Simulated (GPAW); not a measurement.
Input of the run:

run.py:
```python
from ase.dft.bandgap import bandgap
from ase.io import read, write
from ase.units import GPa
from gpaw import GPAW, PW

atoms = read('POSCAR')

calc = GPAW(mode=PW(600),
            xc='PBE',
            kpts={'size': (6, 6, 3), 'gamma': True},
            occupations={'name': 'fermi-dirac', 'width': 0.05},
            setups={'Hf': ':d,6.0'},
            nbands=24,
            convergence={'density': 1e-05, 'energy': 1e-05},
            maxiter=150,
            txt='gpaw.txt')
atoms.calc = calc
energy = atoms.get_potential_energy()
forces = atoms.get_forces()
stress = atoms.get_stress()
calc.write('gs.gpw')
write('result.traj', atoms)
print(f'Energy: {energy:.6f} eV')
print('Forces (eV/A):')
print(forces.round(4))
print('Stress (GPa):', (stress / GPa).round(3))
print('Fermi level:', round(calc.get_fermi_level(), 4), 'eV')
print(f'Gap: {bandgap(calc)[0]:.4f} eV, direct: {bandgap(calc, direct=True)[0]:.4f} eV')

path = atoms.cell.bandpath('GMKGALHA,LM,KH', npoints=100, eps=1e-4)
bs_calc = calc.fixed_density(kpts=path, symmetry='off', nbands=38,
                             convergence={'bands': 'CBM+6.0', 'eigenstates': 1e-6}, txt='bands.txt')
bs = bs_calc.band_structure()
bs.write('bs.json')
print(f'Gap on the path: {bandgap(bs_calc)[0]:.4f} eV')
```

POSCAR:
```
HfS2
1.0
    3.6396641800      0.0000000000      0.0000000000
   -1.8198320900      3.1520416411      0.0000000000
    0.0000000000      0.0000000000      6.0555624700
Hf S
1 2
Direct
    0.0000000000      0.0000000000      0.0000000000
    0.3333333333      0.6666666667      0.2360479500
    0.6666666667      0.3333333333      0.7639520500
```

System: CdI2-type HfS$_{2}$, space group P-3m1, 3 atoms in the cell.

Level of theory: PBE, Hf d U = 6 eV, GPAW PAW data sets (gpaw-data 1.2.1), no spin polarisation, no spin-orbit coupling, 6×6×3 k mesh, 600 eV cutoff; code GPAW.

Predict the main features of the band structure. The path is Γ–M–K–Γ–A–L–H–A|L–M|K–H.

The bands leave a gap. The gap along this path is 2.26 eV and indirect, from the valence-band top between Γ and M to the conduction-band bottom at L; the smallest direct gap is 3.17 eV, between Γ and M. At M the lowest conduction band lies only 0.02 eV higher. At Γ the top valence band lies only 0.07 eV lower. The top valence band spans 1.8 eV and the lowest conduction band 2.1 eV. The direct gaps are 3.67 eV at Γ, 5.70 eV at K and 6.03 eV at H.

Forces of over 1 eV/Å show positions far from the minimum, so gaps and moduli don't describe the material at rest. Spin-orbit coupling is left out, which matters for Hf. The cell is at 10 GPa in this functional. The cell is a database's computed one.

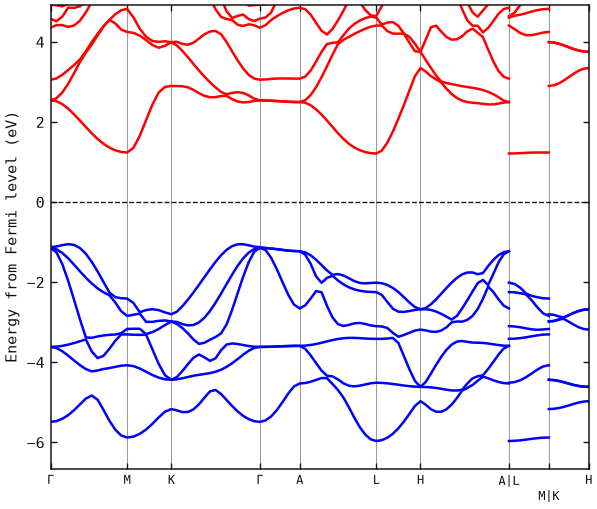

Band structure. Energies are counted from the Fermi level.

The PBE+U band structure behind this (3 atoms in its input) took 56 s of wall time on one thread of Intel Xeon 6975P-C (Granite Rapids). The host was shared with other jobs, which can slow a run.
